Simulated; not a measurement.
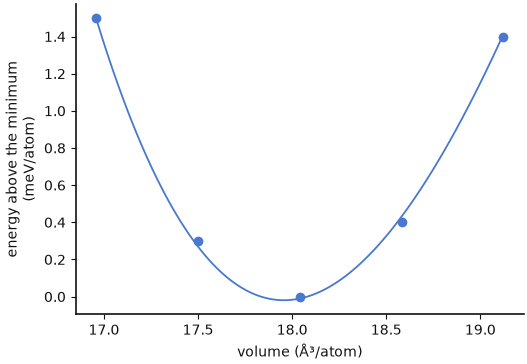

The picture above shows the energy above the minimum against volume for TiO₂, space group P3_121 (No. 152).

Starting cell:
```
Ti O
1.0
     5.56199    0.00000    0.00000
    -2.78099    4.81682    0.00000
     0.00000    0.00000    6.06023
Ti O
3 6
Direct
  0.46617 0.00000 0.33333
  0.00000 0.46617 0.66667
  0.53383 0.53383 0.00000
  0.41894 0.27174 0.21360
  0.72826 0.14720 0.54693
  0.85280 0.58106 0.88027
  0.27174 0.41894 0.78640
  0.14720 0.72826 0.45307
  0.58106 0.85280 0.11973
```

Calculation: third-order Birch-Murnaghan fit to density functional energies at scaled volumes of the given relaxed cell, shape and atoms relaxed at each volume; energies count from the fitted minimum; plane waves with PAW datasets, Γ-centred k mesh. Level: r2SCAN, no spin polarisation.

wave cutoff 500 eV; k mesh 6×6×4; occupations Gaussian; smearing width 0.02 eV.

### How stiff is the solid, and where is its volume at rest?

A third-order Birch–Murnaghan fit gives V0 = 17.96 Å³/atom, B0 = 7.37 GPa.

Limits of the calculation: pressure derivative unusual.

The computed values:

```json
{"volume (Å³/atom)": "16.958", "energy above the minimum (meV/atom)": "1.5"}
{"volume (Å³/atom)": "17.499", "energy above the minimum (meV/atom)": "0.3"}
{"volume (Å³/atom)": "18.040", "energy above the minimum (meV/atom)": "0.0"}
{"volume (Å³/atom)": "18.581", "energy above the minimum (meV/atom)": "0.4"}
{"volume (Å³/atom)": "19.122", "energy above the minimum (meV/atom)": "1.4"}
```

Wall times with 9 atoms in the input, where recorded: r2SCAN cell relaxation, 2.1 min; r2SCAN fixed-volume relaxation (4 runs), 2 to 3 min each. They ran on 2 threads of Intel Xeon at 2.5 GHz (Skylake/Cascade Lake). Launch command: `dft run input.yaml --threads 2 --pin off --max-ram 5120MiB --backend cpu --events-out ev --progress --plain --runs-dir out`. The times give a sense of scale, and aren't a controlled comparison. The hosts were shared, and the program was a development build.
